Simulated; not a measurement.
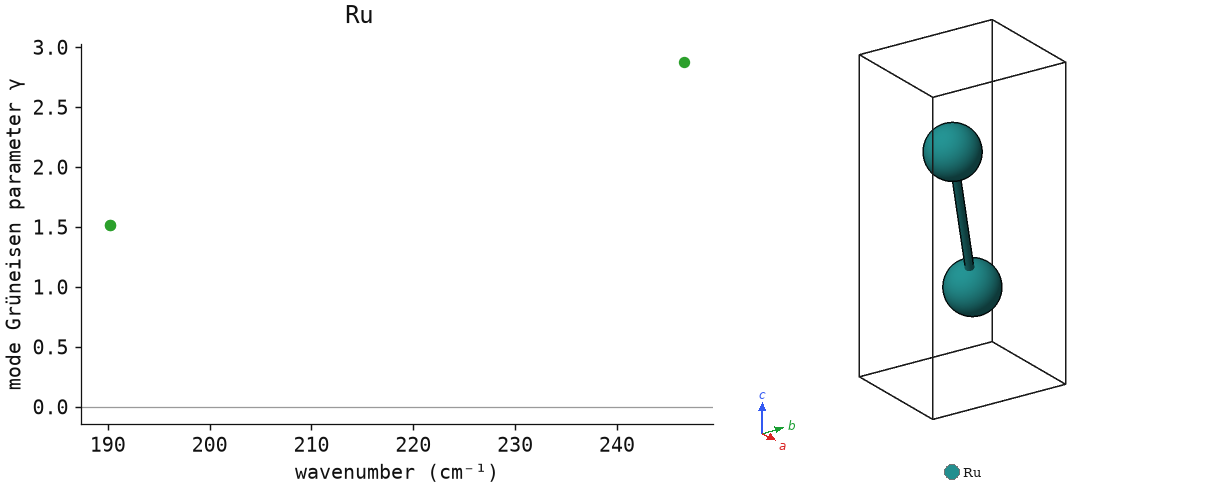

The plot gives the computed mode Grüneisen parameters against frequency for Ru, space group P6_3/mmc (No. 194). The cell is drawn beside the plot.

Structure:
```xyz
2
Lattice="2.7222 0.0000 0.0000 -1.3611 2.3575 0.0000 0.0000 0.0000 4.2973" Properties=species:S:1:pos:R:3 pbc="T T T"
Ru    0.0000    1.5717    1.0743
Ru    1.3611    0.7858    3.2230
```

How it was computed, with an electronic-structure code: mode Grüneisen parameters, minus d ln(frequency) over d ln(volume), from cells at 0.98 and 1.02 times the rest volume with shape and atoms relaxed, modes matched by rank; plane waves with PAW datasets, Γ-centred k mesh. Level: PBE, no spin polarisation.

- wave cutoff: 420 eV
- k mesh: 18×18×10
- occupations: Fermi–Dirac
- smearing width: 0.15 eV
- phonon method: linear response
- q mesh: 1×1×1

**What range do the mode Grüneisen parameters cover, and does any mode soften under pressure?**

They run from 1.52 to 2.88; none is negative, so every mode shown stiffens under compression.

Note: metal sensitive to the k mesh.

Wall time of the runs: PBE fixed-volume relaxation (2 runs, 2 atoms), 7.5 to 7.9 s each; PBE cell relaxation (2 atoms), 8.8 s; PBE phonon run (3 runs), 25 to 27 s each. They ran on one thread of AMD EPYC 9R45 (Zen 5). This isn't a like-for-like benchmark. The hosts were shared, so the times are rough. The program was a development build.
